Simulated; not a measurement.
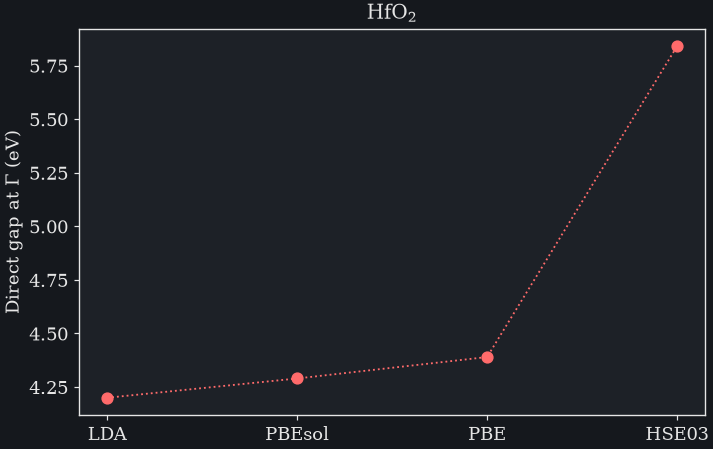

Direct gap at Γ, by several methods on one cell of fluorite-type HfO$_{2}$, space group Fm-3m, 3 atoms in the primitive cell; cubic a = 5.115 Å. All runs are with spin-orbit coupling and carry no moments. The smallest gap is indirect or lies off these points.

How do the methods rank at Γ?

Answer. From low to high: LDA 4.20, PBEsol 4.29, PBE 4.39, HSE03 5.84 eV.

```csv
method,program,Γ (eV)
LDA,unnamed code,4.20
PBEsol,unnamed code,4.29
PBE,unnamed code,4.39
HSE03,unnamed code,5.84
```

Settings. LDA: built-in PAW, 9×9×9 k mesh, 420 eV cutoff, Fermi-Dirac smearing of 0.05 eV. PBEsol: built-in PAW, 9×9×9 k mesh, 420 eV cutoff, Fermi-Dirac smearing of 0.05 eV. PBE: built-in PAW, 9×9×9 k mesh, 420 eV cutoff, Fermi-Dirac smearing of 0.05 eV. HSE03: HSE03 with D3(BJ) dispersion, built-in PAW, 5×5×5 k mesh, 420 eV cutoff, Fermi-Dirac smearing of 0.05 eV.

These are four of the 8 methods that were run on this cell. The usual form of HfO2 is monoclinic (baddeleyite). LDA, PBEsol and HSE03: the PAW data sets were made with another functional. LDA, GGA and most meta-GGA functionals understate gaps. HSE03: the k mesh is coarse, so the values aren't converged, least of all with exact exchange. Over all k points computed the smallest gap is 3.62 eV in LDA (mesh alone), 3.70 eV in PBEsol (mesh alone), 3.72 eV in PBE and 5.44 eV in HSE03 (mesh alone), and a mesh with an odd division can miss a smaller one.

Wall-clock times with 3 atoms in the input: LDA single point with spin-orbit coupling, 3.9 s; PBEsol single point with spin-orbit coupling, 5 s; PBE band structure with spin-orbit coupling, 21 s; HSE03+D3(BJ) single point with spin-orbit coupling, 3.1 min. They ran on 2 threads of various AMD EPYC and Arm Neoverse processors. This isn't a like-for-like benchmark. The hosts were shared, so the times are rough. The program was a development build.
